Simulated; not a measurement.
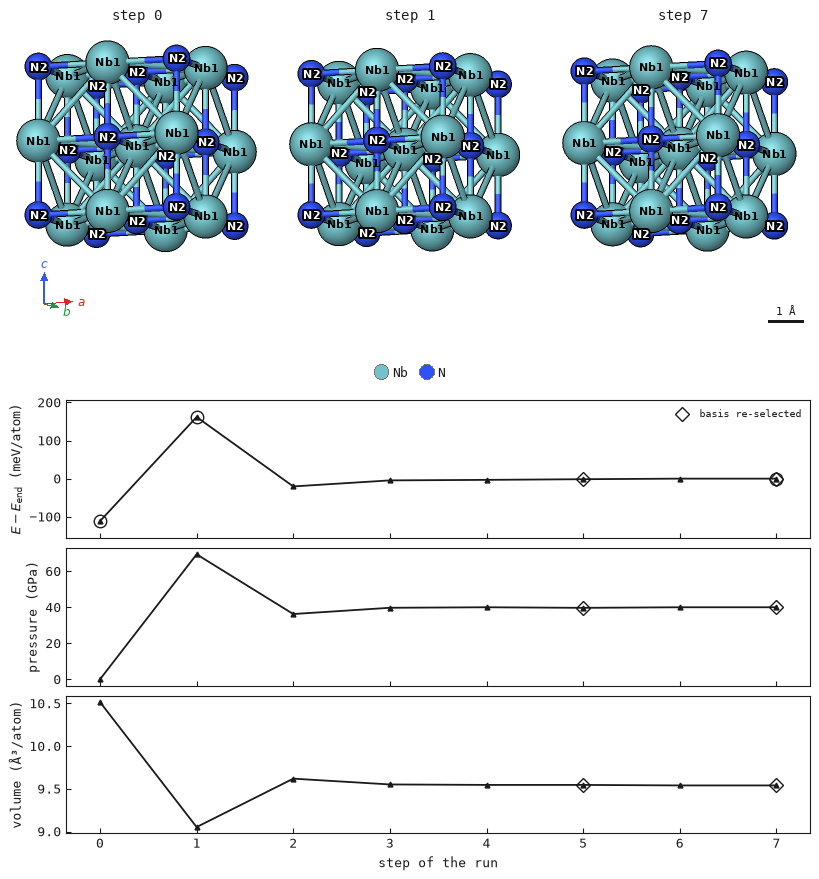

Frames of a relaxation of crystalline NbN (set up in Fm-3m), marked on the history of the run. A ball-and-stick model of the conventional cell (4 times the calculation's cell), seen from a free direction. Lengths and directions refer to the drawn axes.

Case: relaxed at 40 GPa.

Computed with DFT PBEsol, scalar-relativistic, plane waves, PAW. (plane-wave cutoff 420 eV; k-point mesh 16 × 16 × 16; occupations fermi dirac; smearing width 0.15 eV; target pressure 40 GPa; no spin polarisation; cell and atoms relaxed; force threshold 0.001 eV/Å; at most 60 steps)

### Describe the path.

No atom moves by more than 0.005 Å relative to the cell. The drawn cell changes as follows: a = b = c 4.382 → 4.242 Å (−3.2 %); the volume changes by −9.3 %. Among the contacts that change: Nb1–Nb1 3.098 → 2.999 Å, Nb1–N2 2.191 → 2.121 Å. The space group stays Fm-3m (No. 225). The energy rises by 112 meV per atom in 5 accepted moves (7 points after the start). With the target pressure of 40 GPa, the enthalpy E + pV changes by −132 meV per atom. All forces vanish by symmetry, so only the cell relaxes. The pressure goes from 0.00 to 40.00 GPa. The SCF was repeated twice at an unchanged geometry on a basis and grid sized afresh for the cell, which shifted the energy by 1.8 meV per atom at most. Cost: 22 s on 1 thread of Arm Neoverse V2, with other jobs on the host, peak memory 0.36 GiB. From step 0 to 1: volume −13.9 %, energy +274 meV per atom. From step 1 to 7: volume +5.4 %, energy −162 meV per atom.
